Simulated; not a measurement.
# Calculations on AlNi₃

**1. Relaxation**

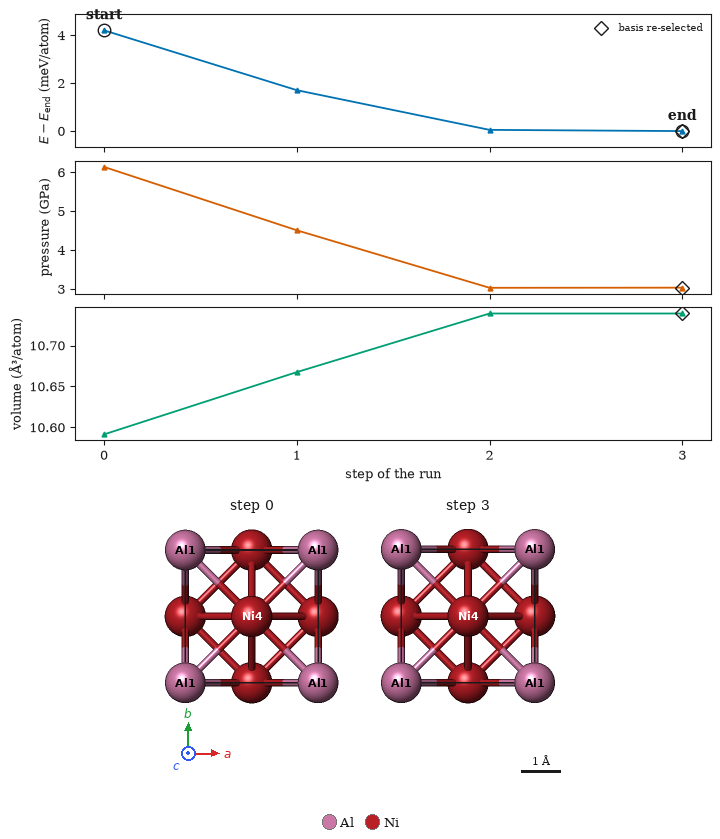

First and last geometry of a relaxation of a crystal of AlNi3 (set up in Pm-3m), with the history of the run. Style: ball-and-stick. Shown: the cell of the calculation, along the c axis.

Case: relaxed at 3 GPa.

Theory: DFT PBEsol, scalar-relativistic, plane waves, PAW.

Input
```yaml
crystal:
  lattice:
    - [3.486089111, 0.0, 0.0]
    - [0.0, 3.486089111, 0.0]
    - [0.0, 0.0, 3.486089111]
  atoms:
    - { symbol: Al, position: [0.0, 0.0, 0.0] }
    - { symbol: Ni, position: [0.0, 0.5, 0.5], spin: 0.28 }
    - { symbol: Ni, position: [0.5, 0.0, 0.5], spin: 0.28 }
    - { symbol: Ni, position: [0.5, 0.5, 0.0], spin: 0.28 }
basis:
  ecutwfc: 420
kpoints:
  mp_grid: { grid: [12, 12, 12] }
hamiltonian:
  xc: pbesol
scf:
  occupations: { method: gaussian, width: 0.1 }
output:
  forces: true
  stress: true
  eigenvalues: true
  populations: true
magnetization:
  spin_polarized: true
relax:
  adjacent_minimum: "off"
  f_tol: 0.008
  max_steps: 50
  cell: { stress_tol: 0.08, p_target: 3.0 }
```

Command:
```bash
dft run input.yaml --threads 1 --pin off --max-ram 2560MiB --backend cpu --events-out ev --progress --plain --runs-dir out
```

> What do the curves and the structures tell?

It converged. The atoms keep their places relative to the cell (all moves are under 0.005 Å). Cell: a = b = c 3.486 → 3.502 Å (+0.5 %). Volume +1.4 %. Some distances before and after: Ni2–Ni3 2.465 → 2.476 Å, Al1–Ni2 2.465 → 2.476 Å. The space group stays Pm-3m (No. 221). After 2 accepted moves (3 points after the start) the energy has fallen by 4.2 meV per atom. With the target pressure of 3 GPa, the enthalpy E + pV changes by −1.4 meV per atom. All forces vanish by symmetry, so only the cell relaxes. Pressure: 6.14 GPa at the start and 3.04 GPa at the end. The SCF was repeated once at an unchanged geometry on a basis and grid sized afresh for the cell, which shifted the energy by 0.1 meV per atom at most.

**2. Relaxation**

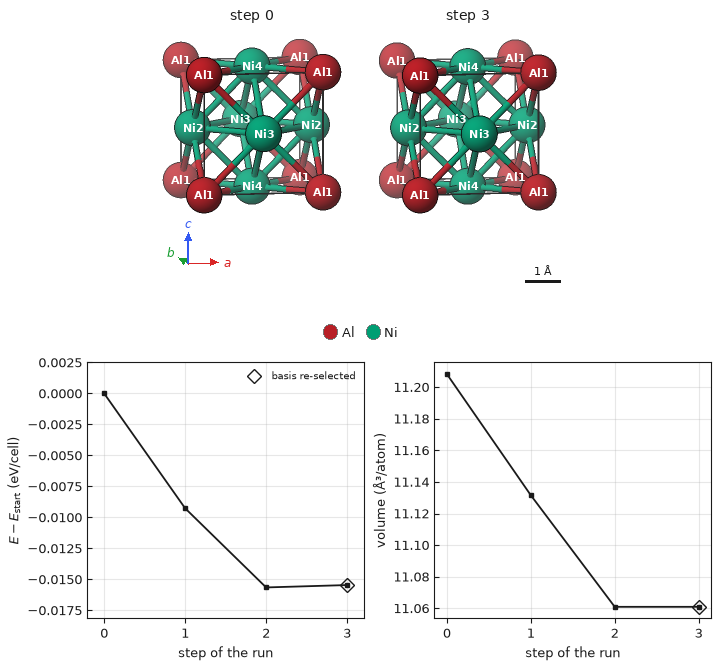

First and last geometry of a relaxation of crystalline AlNi$_{3}$ (set up in Pm-3m), with the history of the run. A ball-and-stick model of the cell of the calculation, seen slightly off an axis.

Case: relaxed at -3 GPa.

Computed with an electronic-structure code, DFT PBEsol, scalar-relativistic, plane waves, PAW.

The input:
```yaml
crystal:
  lattice:
    - [3.5524888123, 0.0, 0.0]
    - [0.0, 3.5524888123, 0.0]
    - [0.0, 0.0, 3.5524888123]
  atoms:
    - { symbol: Al, position: [0.0, 0.0, 0.0] }
    - { symbol: Ni, position: [0.0, 0.5, 0.5], spin: 0.28 }
    - { symbol: Ni, position: [0.5, 0.0, 0.5], spin: 0.28 }
    - { symbol: Ni, position: [0.5, 0.5, 0.0], spin: 0.28 }
basis:
  ecutwfc: 420
kpoints:
  mp_grid: { grid: [12, 12, 12] }
hamiltonian:
  xc: pbesol
scf:
  occupations: { method: gaussian, width: 0.1 }
output:
  forces: true
  stress: true
  eigenvalues: true
  populations: true
magnetization:
  spin_polarized: true
relax:
  adjacent_minimum: "off"
  f_tol: 0.008
  max_steps: 50
  cell: { stress_tol: 0.08, p_target: -3.0 }
```

Command:
```bash
dft run input.yaml --threads 1 --pin off --max-ram 2560MiB --backend cpu --events-out ev --progress --plain --runs-dir out
```

**Did the run converge, and what did it change?**

It converged. The atoms keep their places relative to the cell (all moves are under 0.005 Å). Cell: a = b = c 3.552 → 3.537 Å (−0.4 %). Volume −1.3 %. Near-neighbour distances that change, for instance: Ni2–Ni3 2.512 → 2.501 Å, Al1–Ni2 2.512 → 2.501 Å. The space group stays Pm-3m (No. 221). Over 2 accepted moves (3 points after the start) the energy falls by 15.5 meV per cell of the calculation. With the target pressure of -3 GPa, the enthalpy E + pV changes by −4.4 meV per cell of the calculation. All forces vanish by symmetry, so only the cell relaxes. Pressure: −5.40 GPa at the start and −2.97 GPa at the end. At 1 point the geometry stayed and the basis and grid were re-selected for the new cell (energy shift of 0.2 meV per cell of the calculation at most each time).

**3. Series**

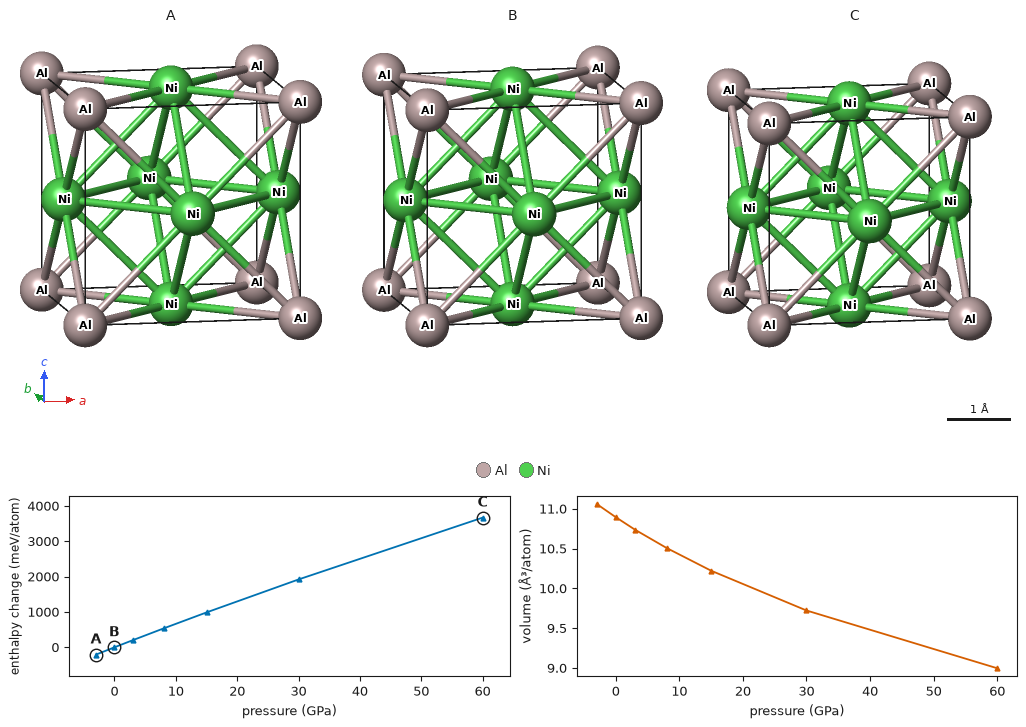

Members of a series of calculations on solid AlNi$_{3}$ (set up in Pm-3m), marked on the first curve. A ball-and-stick model of the cell of the calculation, seen slightly off an axis.

Method: DFT PBEsol, scalar-relativistic, plane waves, PAW. (plane-wave cutoff 420 eV; k-point mesh 12 × 12 × 12; occupations gaussian; smearing width 0.1 eV; collinear spin)

Question: How does the crystal respond to pressure?

Answer: The structure is relaxed at several pressures. A (pressure −3.0 GPa): enthalpy change −206 meV/atom, volume 11.06 Å³ per atom. B (pressure 0.0 GPa): enthalpy change 0.0 meV/atom, volume 10.90 Å³ per atom. C (pressure 60.0 GPa): enthalpy change 3668 meV/atom, volume 9.00 Å³ per atom. The rest compares A with C. Cell: a = b = c 3.537 → 3.302 Å (−6.7 %). Volume −18.7 %. Some distances before and after: Al–Ni 2.501 → 2.335 Å, Ni–Ni 2.501 → 2.335 Å.

Timing: 7 of the runs behind this (inputs of 4 atoms) took 52 s to 2.1 min of wall time each (median 91 s), on one thread of Intel Xeon 6975P-C (Granite Rapids) or Intel Xeon Platinum 8259CL (Skylake/Cascade Lake). For example: PBEsol cell relaxation, 52 s. The hosts were shared, and the program was a development build.
